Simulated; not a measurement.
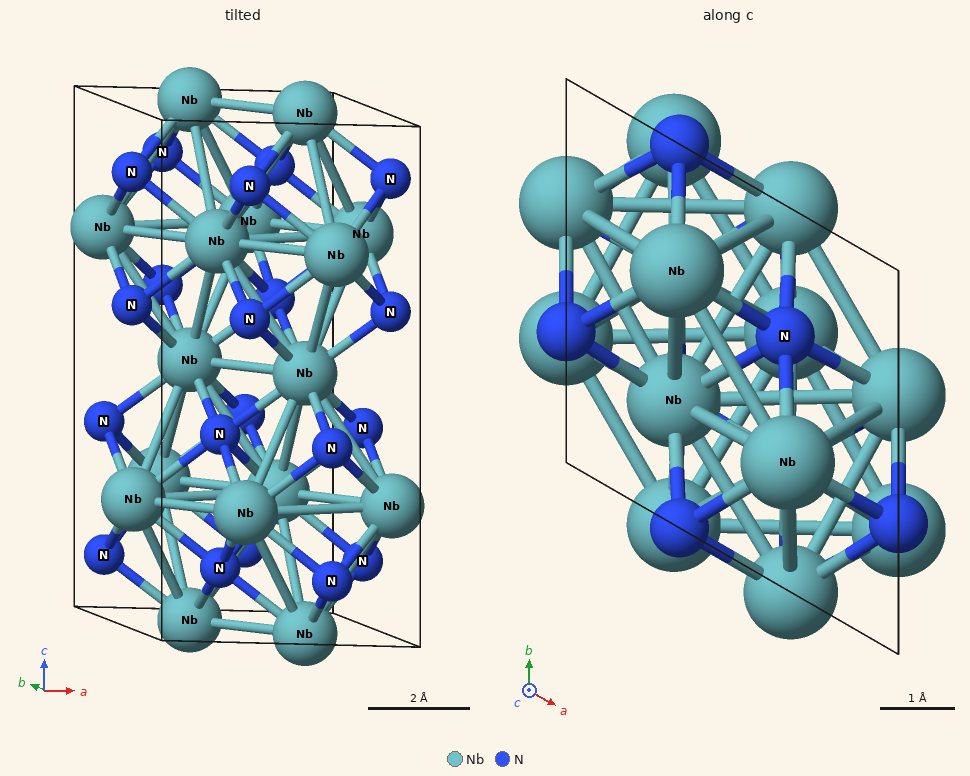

View slightly off an axis and along the c axis, drawn as a ball-and-stick model. Thin lines show the conventional unit cell, with boundary atoms drawn in all their periodic places.

What is the formula unit?

Answer. Nb5N6. The cell holds 10 Nb, 12 N, counting shared atoms by their share.

What kind of lattice is this?

Answer. Primitive hexagonal.

Provenance: a structure listed in the Materials Project. Earlier steps of the study may have refined or changed the cell and positions. The program was used for an electronic-structure calculation on it.

At this level of theory the cell isn't at rest (stretched, at -4 GPa), so its distances can differ from those at equilibrium, the more so the softer the solid.

The PBE single point behind this (22 atoms in its input) took 67 s of wall time on one thread of Arm Neoverse V1, with a peak memory of 0.96 GiB. The host was shared, so the time is rough. The program was a development build.
